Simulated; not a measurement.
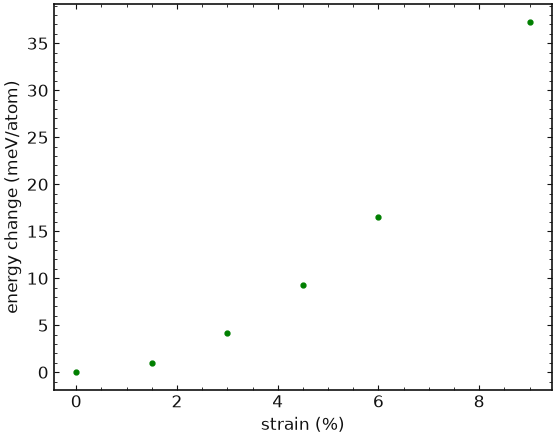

The plot gives the computed energy change against strain for SrTiO₃, space group Pm-3m (No. 221).

Starting cell:
```yaml
crystal:
  lattice:
    - [3.91771, 0.00000, 0.00000]
    - [0.00000, 3.91771, 0.00000]
    - [0.00000, 0.00000, 3.91771]
  atoms:
    - { symbol: Sr, position: [0.00000, 0.00000, 0.00000] }
    - { symbol: Ti, position: [0.50000, 0.50000, 0.50000] }
    - { symbol: O, position: [0.50000, 0.00000, 0.50000] }
    - { symbol: O, position: [0.50000, 0.50000, 0.00000] }
    - { symbol: O, position: [0.00000, 0.50000, 0.50000] }
```

How it was computed, with an electronic-structure code: energy, stress and cell of a relaxed crystal along a series of strains, atoms and what the cell freedom names relaxed within the symmetry; stress is positive in compression; plane waves with PAW datasets, Γ-centred k mesh; energies extrapolated to zero smearing. Level: r2SCAN+U, no spin polarisation. Hubbard U_eff: Ti d 4 eV.

- wave cutoff: 500 eV
- k mesh: 6×6×6
- occupations: Gaussian
- smearing width: 0.02 eV
- strain kind: shear ca
- cell freedom: cell held, c moved along a by strain times its height

From this curve and the settings, what does the calculation give for the band gap, c/a and stress xx at the same points?

The band gap stays open and runs from 2.784 eV at strain 0.0 % to 2.479 eV at 9.0 %. The c/a rises from 1.0000 at strain 0.0 % to 1.0040 at 9.0 %. The stress xx falls from 0.04 GPa at strain 0.0 % to −0.19 GPa at 9.0 %, and changes sign near 4.0 %.

```tsv
strain (%)	band gap (eV)	c/a	stress xx (GPa)
0.0	2.784	1.0000	0.04
1.5	2.749	1.0001	0.03
3.0	2.712	1.0004	0.02
4.5	2.672	1.0010	-0.01
6.0	2.616	1.0018	-0.06
9.0	2.479	1.0040	-0.19
```

Run times: 6 timed runs behind this (r2SCAN+U single point; inputs of 5 atoms) took 7.3 to 28 s of wall time each (median 23 s), on one thread of Intel Xeon Platinum 8259CL (Skylake/Cascade Lake). Launch command: `dft run input.yaml --threads 1 --pin off --max-ram 2560MiB --backend cpu --events-out ev --progress --plain --runs-dir out`. The hosts were shared, so the times are rough. The program was a development build.
